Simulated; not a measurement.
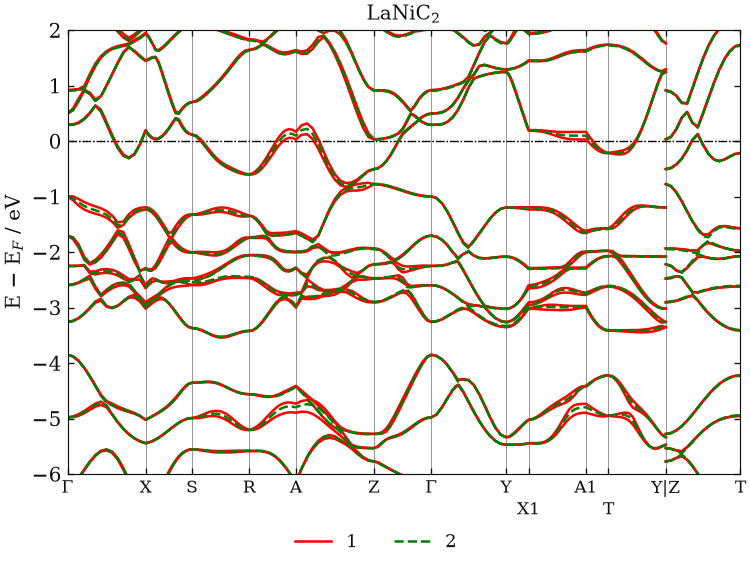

Band structures of LaNiC$_{2}$, space group Amm2 (No. 38), 4 atoms in the primitive cell (a = 4.00 Å, b = 3.81 Å, c = 3.81 Å, α = 73.13°, β = 90.00°, γ = 90.00°), by two methods on the same cell. Each is counted from its own Fermi level.

> Which curve is which? The methods: PBEsol, PBEsol+SOC.

1 is PBEsol+SOC; 2 is PBEsol. PBEsol+SOC gives a metal and PBEsol gives a metal. Spin-orbit coupling splits levels that are degenerate without it.

Settings. PBEsol+SOC: built-in PAW, non-collinear spin, ferromagnetic start that ends with little or no moment, spin-orbit coupling, 7×7×7 k mesh, 420 eV cutoff, Fermi-Dirac smearing of 0.05 eV. PBEsol: built-in PAW, collinear spin, ferromagnetic start that ends with little or no moment, no spin-orbit coupling, 7×7×7 k mesh, 420 eV cutoff, Fermi-Dirac smearing of 0.05 eV.

In reduced coordinates of the cell that was run, X is (0, 0.388, −0.388), S is (0, 0, −0.5), R is (−0.5, 0, −0.5), A is (−0.5, 0.388, −0.388), Z is (−0.5, 0, 0), Y is (0, −0.5, −0.5), X1 is (0, −0.388, −0.612), A1 is (−0.5, −0.388, −0.612) and T is (−0.5, −0.5, −0.5). Bands are joined in order of energy. The cell is at −4 GPa in PBEsol and −4 GPa in PBEsol+SOC. The PAW data sets were made with another functional. The cell is a database's computed one.

Wall-clock times with 4 atoms in the input: PBEsol band structure, 11 s on 2 threads of AMD EPYC 9R45 (Zen 5); PBEsol band structure with spin-orbit coupling, 4.9 min on 2 threads of Intel Xeon Platinum 8375C (Ice Lake). Each time covers all that its run computed. The hosts were shared with other jobs. The program was a development build.
